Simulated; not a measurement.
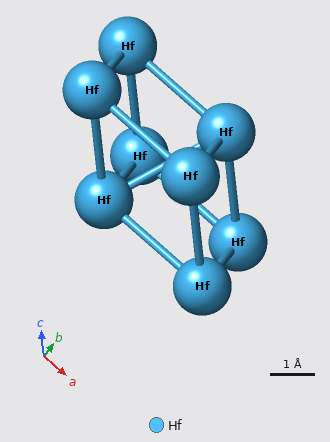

Fig. 1: The structure as given in the input (ball-and-stick view of the cell of the calculation, seen slightly off an axis). An atom can appear more than once, as a periodic image.

Single-point calculation, with input and output: Hf

- system: Hf (Im-3m, 1 atom in the cell)
- method: DFT PBEsol, scalar-relativistic, plane waves, PAW, no spin polarisation

The structure derives from an entry of the Crystallography Open Database. It belongs to a series of runs on one base structure; here: strain +0.025 along x and y, +0.025 along z, atoms carried along.

**What the program printed**
```
Engine: dft, x86_64-unknown-linux-gnu
Pseudopotentials: kind: paw
Pseudopotential: Hf, paw, valence charge 26, recommended cutoff 420 eV (normal), Hf.paw
Functional definition: PBEsol
  exchange = pbesol_x
  correlation = pbesol_c
Crystal: 1 atoms, lattice volume = 25.332 Å³
Basis set: ecut = 420 eV, 531 PW (Γ), exchange–correlation on 48×48×48 points (8 copies of the dense FFT grid, shifted against one another)
Bands: 17, of which v1, the nominal top of the filled ones, is band 13 counted from 1 (12 counted from 0)
Symmetry: 48 space group operations
Space group: Im-3m (ITA 229), of the structure as read, at distance tolerance 2.9e-5 Å
k-points: 195 of 5832
Non-local potential: Hf, projectors of the file, l = 0: 3, l = 1: 2, l = 2: 2, l = 3: 3
PAW form: soft (Blöchl's): semilocal exchange-correlation on the pseudo side does not see the compensation charge
PAW frozen core: Hf, regenerated for the run's functional, and the local potential with it (the file was generated under x = pbe(κ = 0.804, μ = 0.2195149727645171), c = pbe(β = 0.06672455060314922))
PAW one-centre angular grid: Hf, 590 points (default); XC on 64 Gauss nodes
Initial density: superposition of atomic densities (neutral atoms: chi_scale 0, normalization atom), corrected by the library's trained network
Initial wavefunctions: pseudopotential atomic-orbital guess
Functional: x = pbesol(κ = 0.804, μ = 0.12345679012345678), c = pbesol(β = 0.046)
SCF iter   1: F=—  HF=-15597.670977 eV  |F-HF|=—  |Δ(HF+E_count)|=         —  Δρ=2.72e-3  dr2=1.25e-3  ethr=1.77e-3  ⟨swp⟩=4.5  Hψ=13720  notcnv=0
preconditioner: auto → Kerker (q_TF=auto, 2.740 Å⁻¹)  [metal: Δε(μ)=0.004 eV  Ē_g=18.224 eV  σ=0.150 eV  W_gap=0.02  n_scr=12 (ndim 8)  ℏωp=36.1 eV  f_vac=0.000  D(μ)=2.33/eV (n_scr^D=18)]
SCF iter   2: F=—  HF=-15597.670845 eV  |F-HF|=—  |Δ(HF+E_count)|=   1.32e-4  Δρ=1.72e-3  dr2=5.65e-4  ethr=4.80e-6  ⟨swp⟩=2.5  Hψ=6966  notcnv=0  defer=1
SCF iter   3: F=—  HF=-15597.670892 eV  |F-HF|=—  |Δ(HF+E_count)|=   4.75e-5  Δρ=6.06e-4  dr2=6.42e-5  ethr=2.17e-6  ⟨swp⟩=2.0  Hψ=5000  notcnv=0  defer=1
SCF iter   4: F=—  HF=-15597.670806 eV  |F-HF|=—  |Δ(HF+E_count)|=   8.63e-5  Δρ=1.66e-4  dr2=2.73e-6  ethr=2.47e-7  ⟨swp⟩=2.0  Hψ=5480  notcnv=0  defer=1
SCF iter   5: F=—  HF=-15597.670806 eV  |F-HF|=—  |Δ(HF+E_count)|=   3.33e-7  Δρ=4.44e-5  dr2=1.86e-7  ethr=1.05e-8  ⟨swp⟩=1.2  Hψ=3466  notcnv=0  defer=1
SCF iter   6: F=-15597.670806 eV  HF=-15597.670806 eV  |F-HF|=4.39e-9  |Δ(HF+E_count)|=   6.47e-8  Δρ=6.98e-6  dr2=7.57e-9  ethr=3.85e-10  ⟨swp⟩=8.6  Hψ=21754  notcnv=0
SCF 1 converged in 6 iterations: F = -15597.670806 eV  dr2 = 7.57e-9
  greatest PAW one-centre occupation: 0.998 electrons in one spin orbital (limit 2), on the Hf atom at site 0 (counted from 0), in its partial waves of l = 3
```

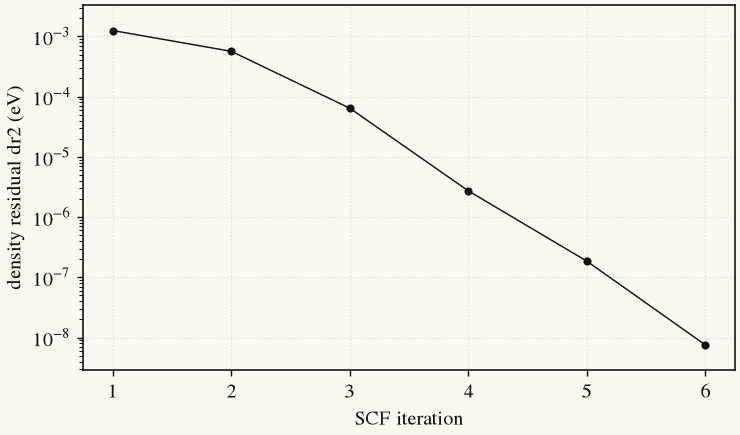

Fig. 2: Convergence of the self-consistent field: density residual dr2 against the SCF iteration. The residual falls at every step.

```
SCF converged after 6 iterations
Free energy (F): -15597.670806 eV
Harris-Foulkes:  -15597.670806 eV  (|F-HF|=4.39e-9)
Internal energy: -15597.644603 eV  (E = F + TS)
E sigma→0 (E₀):  -15597.657704 eV
Entropy (-TS):   -0.026203 eV (-26.203 meV/atom)
Fermi energy:    16.876139 eV
--- Per-component energies (eV) ---
  E_band       = -40.152586
  E_kinetic    = 420.075542
  E_local      = -5402.633779  (includes V_loc(G=0)·N_el)
  E_nonlocal   = -1239.374338
  E_hartree    = 2511.688524
  E_xc         = -295.758246
  E_vxc        = -263.365906  (∫ρ·V_xc dr)
  E_paw        = -6806.070623  (= ΣΔE_a)
  E_vpaw       = 1421.776862  (= ΣTr[D̂ρ^β])
  E_aug_tail   = -0.000001  (compensation charges beyond the density's cutoff)
  E_ewald      = -4786.822772
  E_core_change = 1.251092  (= ΣΔE_core)
  E_smearing   = -0.026203  (= −TS)
  E_closure    = 0.000000  (closes the sum)
  Σ components = -15597.670806   (vs F -15597.670806, Δ=0.00e0)
--- Forces (eV/Å), atoms counted from 1 ---
  atom   1  Hf     0.00000000    -0.00000000     0.00000000
  max |Σ_I F_I| component: 3.35e-30 eV/Å
--- Stress (GPa, compression-positive) ---
      -13.804405       0.000000       0.000000
        0.000000     -13.804405       0.000000
       -0.000000       0.000000     -13.804405
  P = ⅓ Tr σ = -13.8044 GPa (-138.044 kbar)
--- Band table (eV; the first three rows and the last of 195) ---
  k-point 0: bands = ["-45.0089", "-13.3634", "-13.3634", "-13.3634", "5.0113", "5.0113", "5.0113", "5.0599", "5.0599", "5.0599", "5.0813", "10.2378", "18.2571", "18.2571", "18.2571", "20.7060", "20.7060"]
  k-point 1: bands = ["-45.0077", "-13.3804", "-13.3689", "-13.3634", "5.0118", "5.0124", "5.0125", "5.0589", "5.0595", "5.0595", "5.0798", "10.3373", "18.1896", "18.2332", "18.3541", "20.5985", "20.7064"]
  k-point 2: bands = ["-45.0044", "-13.4292", "-13.3848", "-13.3634", "5.0131", "5.0155", "5.0157", "5.0560", "5.0582", "5.0586", "5.0761", "10.6292", "18.0032", "18.1346", "18.6423", "20.3706", "20.7132"]
  k-point 194: bands = ["-44.9411", "-13.7490", "-13.7490", "-13.7490", "4.9975", "5.0318", "5.0318", "5.0318", "5.0660", "5.0660", "5.0660", "14.7775", "14.7775", "22.7405", "22.7405", "22.7405", "23.1732"]
```

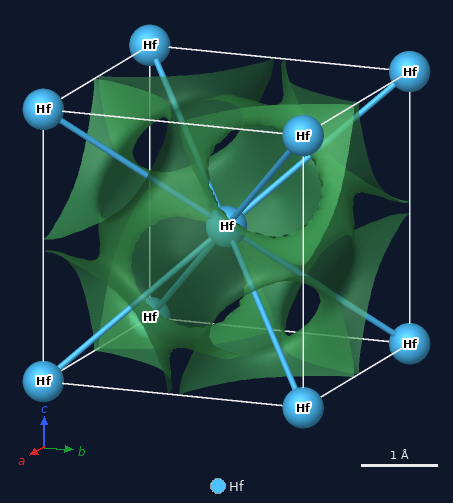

Fig. 3: Isosurface of the electron localisation function at 0.45 (green), seen slightly off an axis. Core shells and regions of very low density are left out. Sticks mark near contacts. The outline is the cell set on symmetry axes. The ELF exceeds this value in one network that runs through the whole crystal, counted in one cell of 2 atoms. Profiles from the grid: Hf–Hf (3.20 Å): the ELF is about 0.25 at the midpoint; no shared electron pair. The plotted fields are those of the smooth pseudo-waves, so they aren't physical inside the PAW spheres.

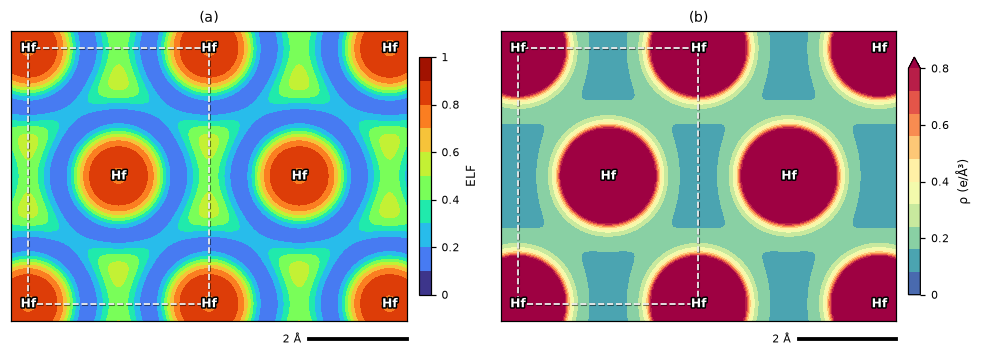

Fig. 4: (a) electron localisation function; (b) valence charge density (pseudo) on the (011) plane of the conventional cell. Atoms in the plane: Hf. Hf–Hf (3.20 Å): ρ at the midpoint is about 0.17 e/Å³; the ELF is about 0.25 at the midpoint; no localised pair between them. Away from the nuclei the density in this plane falls to 0.14 e/Å³ at its lowest. The ELF has a maximum of about 0.55 in the space between the atoms. The strong features right at Hf lie inside the PAW spheres (semicore, d or f shells) and say nothing about bonding.

The run was set up as follows.

**The input**
```yaml
crystal:
  lattice:
    - [-1.850125, 1.850125, 1.850125]
    - [1.850125, -1.850125, 1.850125]
    - [1.850125, 1.850125, -1.850125]
  atoms:
    - { symbol: Hf, position: [0.0, 0.0, 0.0] }
basis:
  ecutwfc: 420
kpoints:
  mp_grid: { grid: [18, 18, 18] }
hamiltonian:
  xc: pbesol
scf:
  occupations: { method: gaussian, width: 0.15 }
output:
  forces: true
  stress: true
  eigenvalues: true
  write_density: true
  write_potential: true
  elf: true
  volumetric_format: npy
```

Command:
```bash
dft run input.yaml --threads 1 --pin off --max-ram 2560MiB --backend cpu --events-out ev --progress --plain --runs-dir out
```

**Results in brief**

- outcome: converged
- space group (tolerance 0.01 Å): Im-3m (229)
- electrons treated: 26
- free energy: −15597.6708 eV
- Fermi energy: 16.876 eV
- gap on the k-point mesh: none (metallic)
- pressure: −13.80 GPa
- largest force (length of the vector): under 0.001 eV/Å
- hardware: 1 thread of AMD EPYC (Zen 5), 32 GiB of memory available, shared host
- wall time: 1.8 s
- peak memory: 0.42 GiB

**Remarks**

Spin–orbit coupling is left out, which matters for Hf. The cell is under a tension of 13.8 GPa at this level, so it is not at its volume of zero pressure.
